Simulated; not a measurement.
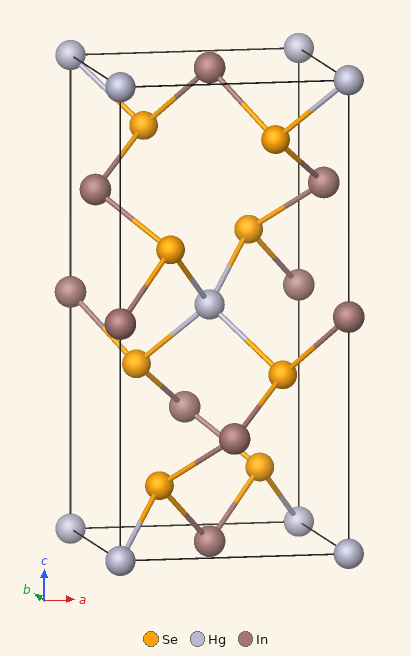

Crystal structure, ball-and-stick style, seen slightly off an axis. Thin lines show the conventional unit cell, with boundary atoms drawn in all their periodic places. Cell: a = 5.73 Å, b = 5.73 Å, c = 11.73 Å, α = 90.00°, β = 90.00°, γ = 90.00°.

Provenance: a structure as deposited in the Crystallography Open Database, scaled to 98.1 % of the listed volume; not relaxed. It was the input of a calculation with the program.

Question: Describe the crystal.

Answer: The structure is one of In2HgSe4. It belongs to space group I-4 (No. 82) and has a body-centred tetragonal lattice. Content of the cell: 4 In, 2 Hg, 8 Se (Z = 2). Se sits among two In and one Hg in a trigonal pyramidal arrangement (about 2.6 Å to In, 2.6 Å to Hg). The Hg atoms are each bonded to four Se in a distorted tetrahedral arrangement at about 2.6 Å. Each In atom has four Se in a distorted tetrahedral arrangement at about 2.6 Å around it. The bonds build a three-dimensional framework.

Computational set-up: DFT, PAW plane waves, r2SCAN, a basis cut at 500 eV, k-points about 0.24 Å⁻¹ apart, Fermi-Dirac smearing of 0.027 eV, no spin polarisation.

Question: What does the calculation say: metal or gapped?

Answer: A semiconductor at this level, with a gap of 1.09 eV on the k-mesh.

Question: List the Bader charges.

Answer: In +1.13 e; Hg +0.39 e; Se -0.66 e.

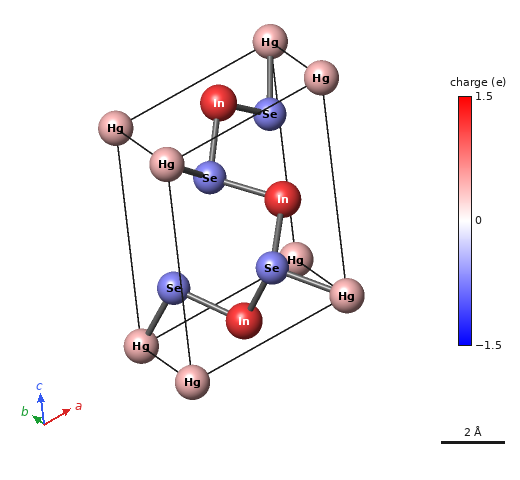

The atoms coloured by those charges. The run's cell of 7 atoms is drawn, so axes and origin can differ from the first picture.

Question: Does the calculation find this structure at rest?

Answer: No. The largest force is 0.58 eV/Å, on Se. The pressure is 4.0 GPa, so the cell would expand.

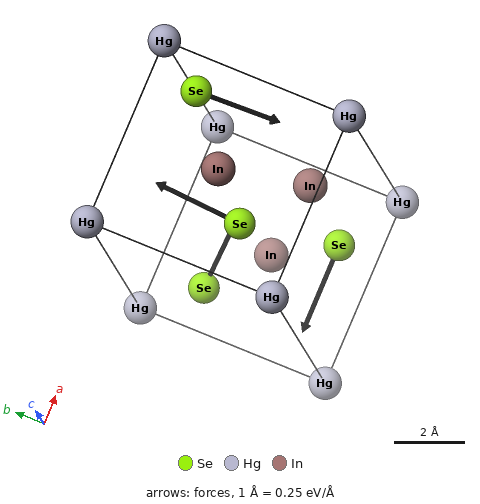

The forces as arrows. The run's cell of 7 atoms is drawn, so axes and origin can differ from the first picture.

Cost: the run behind this (7 atoms in its input) needed 3.7 min of wall time on one thread (processor not recorded). The program was a development build.
